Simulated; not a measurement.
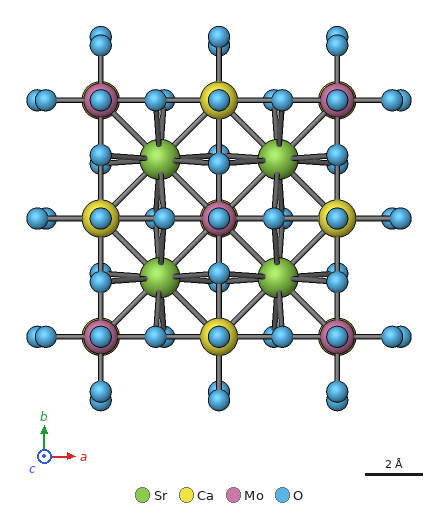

Starting structure of a crystal of Sr2CaMoO6 (built on the database type) (coarse preliminary run). The picture is a ball-and-stick view of the conventional cell (4 times the calculation's cell), seen along the c axis. Lengths and directions refer to the drawn axes.

Case: structure listed in a database for this formula (Fm-3m, No. 225).

Level of theory: DFT PBE, scalar-relativistic, plane waves, PAW.

Input file:
```yaml
crystal:
  lattice:
    - [0.0, 4.176787, 4.176787]
    - [4.176787, 0.0, 4.176787]
    - [4.176787, 4.176787, 0.0]
  atoms:
    - { symbol: Sr, position: [0.25, 0.25, 0.25] }
    - { symbol: Sr, position: [0.75, 0.75, 0.75] }
    - { symbol: Ca, position: [0.5, 0.5, 0.5] }
    - { symbol: Mo, position: [0.0, 0.0, 0.0] }
    - { symbol: O, position: [0.767997, 0.232003, 0.767997] }
    - { symbol: O, position: [0.232003, 0.232003, 0.767997] }
    - { symbol: O, position: [0.767997, 0.767997, 0.232003] }
    - { symbol: O, position: [0.767997, 0.232003, 0.232003] }
    - { symbol: O, position: [0.232003, 0.767997, 0.232003] }
    - { symbol: O, position: [0.232003, 0.767997, 0.767997] }
basis:
  ecutwfc: 420
kpoints:
  mp_grid: { grid: [4, 4, 4] }
hamiltonian:
  xc: pbe
scf:
  occupations: { method: gaussian, width: 0.1 }
  lower_state_search: "off"
output:
  forces: true
  stress: true
  eigenvalues: true
relax:
  adjacent_minimum: "off"
  f_tol: 0.04
  max_steps: 70
  cell: { stress_tol: 0.4 }
```

Run as
```bash
dft run input.yaml --threads 1 --pin off --max-ram 2560MiB --backend cpu --events-out ev --progress --plain --runs-dir out
```

What does the optimiser find from here?

Answer. The largest moves relative to the cell, 0.008 Å, are those of O5, O6, O7, O8, O9 and O10. O7 goes along +c. Sr and Ca and Mo stay in place. The volume changes by −1.6 %, with a = b = c 8.354 → 8.308 Å (−0.5 %). Near-neighbour distances that change, for instance: Sr1–Ca3 3.617 → 3.597 Å, Mo4–O10 1.938 → 1.919 Å, Sr1–O10 2.957 → 2.941 Å, Ca3–O10 2.239 → 2.234 Å. The space group stays Fm-3m (No. 225). The energy falls by 28.5 meV per cell of the calculation in 1 accepted move (2 points after the start). Largest force component: 0.47 eV/Å at the start, 0.016 eV/Å at the end. The pressure goes from −2.56 to 0.24 GPa. At 1 point the geometry stayed and the basis and grid were re-selected for the new cell (energy shift of 6.9 meV per cell of the calculation at most each time).

Timing: the PBE cell relaxation behind this (10 atoms in its input) took 16 s (wall time) on one thread of Arm Neoverse V1, with a peak memory of 0.4 GiB. The host was shared, and the program was a development build.
